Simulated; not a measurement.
**Mending a geometry relaxation on TaRu**

System: TaRu (Pm-3m, 2 atoms in the cell).
Method of run 1: DFT, PBEsol, plane waves, PAW, no spin polarisation.

The structure derives from an entry of the Crystallography Open Database. Some settings of this run were made unusual or wrong on purpose. Text and figures count atoms from 1; the logs count them from 0 in places.

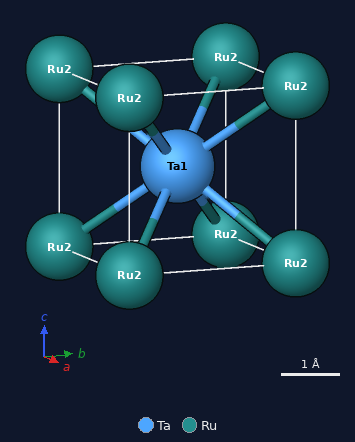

Fig. 1: The input geometry (ball-and-stick view of the cell of the calculation, seen slightly off an axis; atoms are numbered from 1 in the order of the input). An atom can appear more than once, as a periodic image.

**Input, run 1**
```yaml
crystal:
  lattice:
    - [3.1395377536, 0.0, 0.0]
    - [0.0, 3.1395377536, 0.0]
    - [0.0, 0.0, 3.1395377536]
  atoms:
    - { symbol: Ta, position: [0.5, 0.5, 0.5] }
    - { symbol: Ru, position: [0.0, 0.0, 0.0] }
basis:
  ecutwfc: 420
kpoints:
  mp_grid: { grid: [14, 14, 14] }
hamiltonian:
  xc: pbesol
scf:
  occupations: { method: gaussian, width: 5.0 }
  max_iter: 75
output:
  forces: true
  eigenvalues: true
  stress: true
relax:
  adjacent_minimum: "off"
  f_tol: 0.005
  max_steps: 80
  cell: { stress_tol: 0.05 }
```

Launched with:
```bash
dft run input.yaml --threads 4 --pin off --max-ram 11264MiB --backend cpu --events-out ev --progress --plain --runs-dir out
```

Hardware: 4 threads of AMD EPYC (Zen 5), 32 GiB of memory available, shared host.

**Output, shortened to warnings, some set-up lines, iterations and results (run 1)**
```
Basis set: ecut = 420 eV, 619 PW (Γ), exchange–correlation on 48×48×48 points (8 copies of the dense FFT grid, shifted against one another)
Symmetry: 48 space group operations
k-points: 120 of 2744
Initial density: superposition of atomic densities (neutral atoms: chi_scale 0, normalization atom), corrected by the library's trained network
[...]
SCF iter   1: F=—  HF=-15635.011484 eV  |F-HF|=—  |Δ(HF+E_count)|=         —  Δρ=6.07e-2  dr2=2.02e0  ethr=1.77e-3  ⟨swp⟩=4.8  Hψ=15167  notcnv=0
SCF iter   2: F=—  HF=-15634.862599 eV  |F-HF|=—  |Δ(HF+E_count)|=   1.49e-1  Δρ=4.78e-2  dr2=1.37e0  ethr=1.77e-3  ⟨swp⟩=1.0  Hψ=4560  notcnv=0
SCF iter   3: F=—  HF=-15634.611605 eV  |F-HF|=—  |Δ(HF+E_count)|=   2.51e-1  Δρ=9.34e-3  dr2=4.07e-2  ethr=1.77e-3  ⟨swp⟩=1.0  Hψ=3600  notcnv=0
SCF iter   4: F=—  HF=-15634.599328 eV  |F-HF|=—  |Δ(HF+E_count)|=   1.23e-2  Δρ=2.67e-3  dr2=1.59e-3  ethr=1.40e-4  ⟨swp⟩=1.3  Hψ=4644  notcnv=0
SCF iter   5: F=—  HF=-15634.599129 eV  |F-HF|=—  |Δ(HF+E_count)|=   1.99e-4  Δρ=2.74e-4  dr2=3.48e-5  ethr=5.49e-6  ⟨swp⟩=1.6  Hψ=4280  notcnv=0
[... 83 lines ...]
SCF iter   7: F=-15636.543046 eV  HF=-15636.543046 eV  |F-HF|=7.28e-12  |Δ(HF+E_count)|=  3.64e-12  Δρ=3.91e-9  dr2=3.37e-15  ethr=1.00e-12  ⟨swp⟩=1.0  Hψ=3600  notcnv=0
SCF iter   8: F=-15636.543046 eV  HF=-15636.543046 eV  |F-HF|=1.82e-12  |Δ(HF+E_count)|=  3.64e-12  Δρ=1.00e-9  dr2=3.38e-16  ethr=1.00e-12  ⟨swp⟩=1.0  Hψ=3600  notcnv=0
SCF iter   9: F=-15636.543046 eV  HF=-15636.543046 eV  |F-HF|=0.00e0  |Δ(HF+E_count)|=  3.64e-12  Δρ=2.42e-10  dr2=2.21e-17  ethr=1.00e-12  ⟨swp⟩=2.0  Hψ=8497  notcnv=0
SCF 11 converged in 9 iterations: F = -15636.543046 eV  dr2 = 2.21e-17
relax step  11: F+E_penalty+E_count = -15636.54304646 eV  Δ(F+E_penalty+E_count) = -5.047e-4 eV  max|allowed force component| = 1.479e-30 eV/Å  Δτ_max = 0.0000 Å  P = -0.012 …
basis re-selected at this cell: Δ(F+E_penalty+E_count) = -5.047e-4 eV, ΔP = -0.020 GPa vs the last step (what re-selecting the basis moved, of the pressure what is left beyond the Pulay correction that the steps carried, after the strain that the cell walked since its last selection, with what the …
SCF converged after 9 iterations
Free energy (F): -15636.543046 eV
Harris-Foulkes:  -15636.543046 eV  (|F-HF|=0.00e0)
Internal energy: -15608.957298 eV  (E = F + TS)
E sigma→0 (E₀):  -15622.750172 eV
Entropy (-TS):   -27.585748 eV (-13792.874 meV/atom)
Fermi energy:    12.585638 eV
--- Per-component energies (eV) ---
  E_band       = -396.628841
  E_kinetic    = 875.512012
  E_local      = -2633.144047  (includes V_loc(G=0)·N_el)
  E_nonlocal   = 367.202812
  E_hartree    = 880.759267
  E_xc         = -396.415684
  E_vxc        = -429.112639  (∫ρ·V_xc dr)
  E_paw        = -11673.019115  (= ΣΔE_a)
  E_vpaw       = -338.605451  (= ΣTr[D̂ρ^β])
  E_aug_tail   = -0.000062  (compensation charges beyond the density's cutoff)
  E_ewald      = -3030.319424
  E_core_change = 0.466942  (= ΣΔE_core)
  E_smearing   = -27.585748  (= −TS)
  E_closure    = -0.000000  (closes the sum)
  Σ components = -15636.543046   (vs F -15636.543046, Δ=0.00e0)
--- Forces (eV/Å), atoms counted from 1 ---
  atom   1  Ta    -0.00000000     0.00000000     0.00000000
  atom   2  Ru     0.00000000    -0.00000000     0.00000000
  max |Σ_I F_I| component: 2.43e-30 eV/Å
--- Stress (GPa, compression-positive) ---
       -0.011784      -0.000000       0.000000
       -0.000000      -0.011784      -0.000000
        0.000000      -0.000000      -0.011784
  P = ⅓ Tr σ = -0.0118 GPa (-0.118 kbar)
--- Relaxed structure (9 steps of the walk, 9 accepted, 2 SCFs on fresh bases) ---
  F+E_penalty+E_count = -15636.54304646 eV   max|allowed force component| = 1.479e-30 eV/Å   (the final SCF, on the basis selected at the relaxed cell)
  cell:  # Å, volume = 48.9331 Å³
    - [3.6576394985993206, 2.1947576657912873e-33, -1.1395085504291144e-33]
    - [1.1675950287847617e-33, 3.6576394985993206, -1.2839532962581572e-34]
[...]
```

What should be changed in this input?

The input was spoiled on purpose: a smearing of electronvolts (`scf.occupations`). So wide a smearing fills empty bands and washes out gaps and moments. The run converged all the same; its numbers are those of the faulty input and shouldn't be used.

A run of the same system that converges differs from this input as follows (lines with − go, lines with + come):
```diff
-  occupations: { method: gaussian, width: 5.0 }
-  max_iter: 75
+  occupations: { method: gaussian, width: 0.1 }
```

**Output, shortened to warnings, some set-up lines, iterations and results (run 2)**
```
Basis set: ecut = 420 eV, 619 PW (Γ), exchange–correlation on 48×48×48 points (8 copies of the dense FFT grid, shifted against one another)
Symmetry: 48 space group operations
k-points: 120 of 2744
Initial density: superposition of atomic densities (neutral atoms: chi_scale 0, normalization atom), corrected by the library's trained network
[...]
SCF iter   1: F=—  HF=-15623.531887 eV  |F-HF|=—  |Δ(HF+E_count)|=         —  Δρ=1.38e-2  dr2=8.72e-2  ethr=1.77e-3  ⟨swp⟩=5.1  Hψ=9721  notcnv=0
SCF iter   2: F=—  HF=-15623.526973 eV  |F-HF|=—  |Δ(HF+E_count)|=   4.91e-3  Δρ=8.51e-3  dr2=3.81e-2  ethr=3.01e-4  ⟨swp⟩=1.0  Hψ=3241  notcnv=0
SCF iter   3: F=—  HF=-15623.523290 eV  |F-HF|=—  |Δ(HF+E_count)|=   3.68e-3  Δρ=1.74e-3  dr2=1.15e-3  ethr=1.31e-4  ⟨swp⟩=1.1  Hψ=2277  notcnv=0
SCF iter   4: F=—  HF=-15623.523126 eV  |F-HF|=—  |Δ(HF+E_count)|=   1.64e-4  Δρ=2.92e-4  dr2=1.16e-5  ethr=3.98e-6  ⟨swp⟩=2.3  Hψ=3527  notcnv=0
SCF iter   5: F=—  HF=-15623.523117 eV  |F-HF|=—  |Δ(HF+E_count)|=   9.27e-6  Δρ=2.45e-5  dr2=2.00e-7  ethr=4.00e-8  ⟨swp⟩=2.8  Hψ=4123  notcnv=0
[... 24 lines ...]
SCF iter   6: F=-15623.523117 eV  HF=-15623.523117 eV  |F-HF|=7.28e-12  |Δ(HF+E_count)|=  9.09e-12  Δρ=1.03e-8  dr2=3.11e-14  ethr=1.00e-12  ⟨swp⟩=1.0  Hψ=2280  notcnv=0
SCF iter   7: F=-15623.523117 eV  HF=-15623.523117 eV  |F-HF|=3.64e-12  |Δ(HF+E_count)|=  5.46e-12  Δρ=5.45e-9  dr2=8.83e-15  ethr=1.00e-12  ⟨swp⟩=1.0  Hψ=2280  notcnv=0
SCF iter   8: F=-15623.523117 eV  HF=-15623.523117 eV  |F-HF|=3.64e-12  |Δ(HF+E_count)|=  3.64e-12  Δρ=2.78e-9  dr2=2.17e-15  ethr=1.00e-12  ⟨swp⟩=2.0  Hψ=6671  notcnv=0
SCF 4 converged in 8 iterations: F = -15623.523117 eV  dr2 = 2.17e-15
relax step   4: F+E_penalty+E_count = -15623.52311733 eV  Δ(F+E_penalty+E_count) = -1.719e-6 eV  max|allowed force component| = 3.681e-30 eV/Å  Δτ_max = 0.0000 Å  P = +0.000 …
basis re-selected at this cell: Δ(F+E_penalty+E_count) = -1.719e-6 eV, ΔP = +0.000 GPa vs the last step (what re-selecting the basis moved, of the pressure what is left beyond the Pulay correction that the steps carried, after the strain that the cell walked since its last selection, with what the …
SCF converged after 8 iterations
Free energy (F): -15623.523117 eV
Harris-Foulkes:  -15623.523117 eV  (|F-HF|=3.64e-12)
Internal energy: -15623.506359 eV  (E = F + TS)
E sigma→0 (E₀):  -15623.514738 eV
Entropy (-TS):   -0.016758 eV (-8.379 meV/atom)
Fermi energy:    22.070188 eV
--- Per-component energies (eV) ---
  E_band       = -160.985757
  E_kinetic    = 881.965329
  E_local      = -1893.710002  (includes V_loc(G=0)·N_el)
  E_nonlocal   = 362.386570
  E_hartree    = 634.920588
  E_xc         = -407.167234
  E_vxc        = -443.405733  (∫ρ·V_xc dr)
  E_paw        = -11672.273571  (= ΣΔE_a)
  E_vpaw       = -338.063035  (= ΣTr[D̂ρ^β])
  E_aug_tail   = -0.000063  (compensation charges beyond the density's cutoff)
  E_ewald      = -3530.094919
  E_core_change = 0.466942  (= ΣΔE_core)
  E_smearing   = -0.016758  (= −TS)
  E_closure    = 0.000000  (closes the sum)
  Σ components = -15623.523117   (vs F -15623.523117, Δ=0.00e0)
--- Forces (eV/Å), atoms counted from 1 ---
  atom   1  Ta     0.00000000     0.00000000     0.00000000
  atom   2  Ru    -0.00000000    -0.00000000    -0.00000000
  max |Σ_I F_I| component: 5.72e-30 eV/Å
--- Stress (GPa, compression-positive) ---
        0.000083      -0.000000       0.000000
       -0.000000       0.000083      -0.000000
       -0.000000      -0.000000       0.000083
  P = ⅓ Tr σ = 0.0001 GPa (0.001 kbar)
--- Relaxed structure (3 steps of the walk, 2 accepted, 1 SCFs on fresh bases) ---
  F+E_penalty+E_count = -15623.52311733 eV   max|allowed force component| = 3.681e-30 eV/Å   (the final SCF, on the basis selected at the relaxed cell)
  cell:  # Å, volume = 30.9534 Å³
    - [3.139806796617545, 8.024708101613482e-36, 6.419766481290786e-35]
    - [8.024708101613482e-36, 3.139806796617545, 0.0]
    - [6.419766481290786e-35, 0.0, 3.139806796617545]
  atoms:
    - { symbol: Ta, position: [0.5, 0.5, 0.5] }
    - { symbol: Ru, position: [0.0, -3.5233474102413686e-48, -3.4870242410636233e-48] }
```

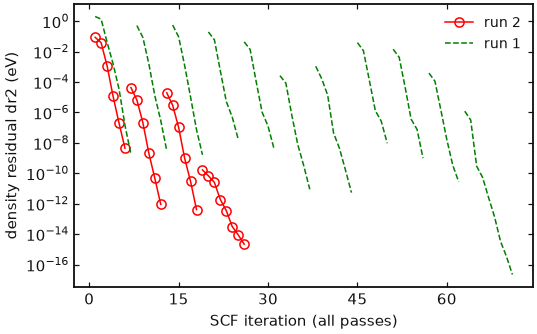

Fig. 2: Convergence of the two runs: density residual dr2 against the SCF iteration. A break in a curve parts two SCF passes. Run 2 takes 26 iterations in all, and run 1 takes 71.

**The two runs side by side**

| quantity | run 1 | run 2 |
| --- | --- | --- |
| outcome | converged | converged |
| free energy per atom (eV) | −7818.2715 | −7811.7616 |
| energy per atom, smearing taken to zero (eV) | −7811.3751 | −7811.7574 |
| gap on the mesh (eV) | 0.00 | 0.00 |
| pressure (GPa) | −0.01 | 0.00 |
| volume per atom (Å³) | 24.47 | 15.48 |
| largest force (eV/Å) | 0.000 | 0.000 |
| SCF iterations | 71 | 26 |
| irreducible k-points | 120 | 120 |
| wall time (shared host) | 6.1 s | 1.7 s |

The total energy of run 2 is 382.3 meV per atom lower, which measures the change of settings and not a stability. The volume per atom goes from 24.47 to 15.48 Å³. The SCF takes 26 iterations over all geometry steps against 71.

Notes on run 2: Spin–orbit coupling is left out, which matters for Ta.
